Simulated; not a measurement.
System AlGa₃N₄ (space group P-43m, No. 215); source of the atomic positions: the input geometry of an electronic-structure calculation (not necessarily at equilibrium).

```cif
data_structure
_symmetry_space_group_name_H-M 'P-43m'
_symmetry_Int_Tables_number 215
_cell_length_a 4.4717
_cell_length_b 4.4717
_cell_length_c 4.4717
_cell_angle_alpha 90.000
_cell_angle_beta 90.000
_cell_angle_gamma 90.000
_cell_volume 89.42
loop_
_atom_site_label
_atom_site_type_symbol
_atom_site_symmetry_multiplicity
_atom_site_Wyckoff_symbol
_atom_site_fract_x
_atom_site_fract_y
_atom_site_fract_z
_atom_site_occupancy
Al1 Al 1 a 0.00000 0.00000 0.00000 1
Ga1 Ga 3 c 0.50000 0.50000 0.00000 1
N1 N 4 e 0.75571 0.75571 0.24429 1
```

Bonds are taken as Al–N below 2.1 Å and Ga–N below 2.2 Å. The graph is simplified in the usual way: terminal and isolated atoms are pruned, two-connected atoms become edges.

Derive the underlying net.

The result is a uninodal 4-connected, three-periodic net: Al, Ga and N are 4-connected nodes. It is the dia net, known from diamond, zinc blende and cristobalite. It is a single net, without interpenetration.

| node | links | point symbol | coordination sequence |
| --- | --- | --- | --- |
| Al, Ga and N | 4 | 6⁶ | 4 12 24 42 64 92 124 162 |

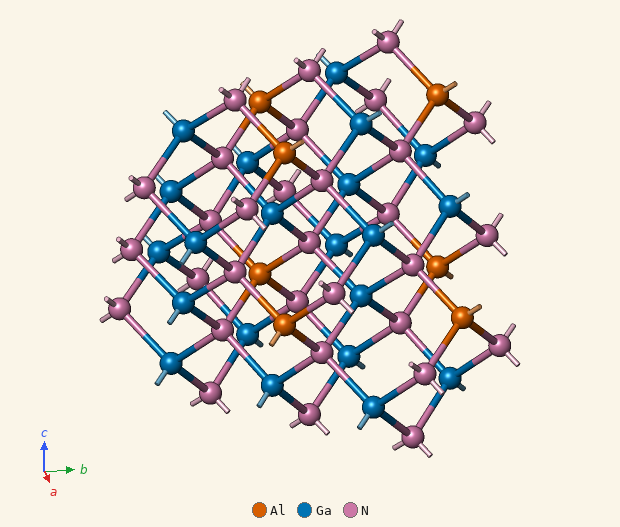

Nodes are coloured by element. Short stubs are edges that leave the cut-out.

The PBE single point behind this (16 atoms in its input) took 1.6 s of wall time on 4 threads (processor not recorded). Launch command: `dft run input.yaml --threads 4 --pin off --max-ram 5120MiB --backend cpu --events-out ev --progress --plain --runs-dir out`. The program was a development build.
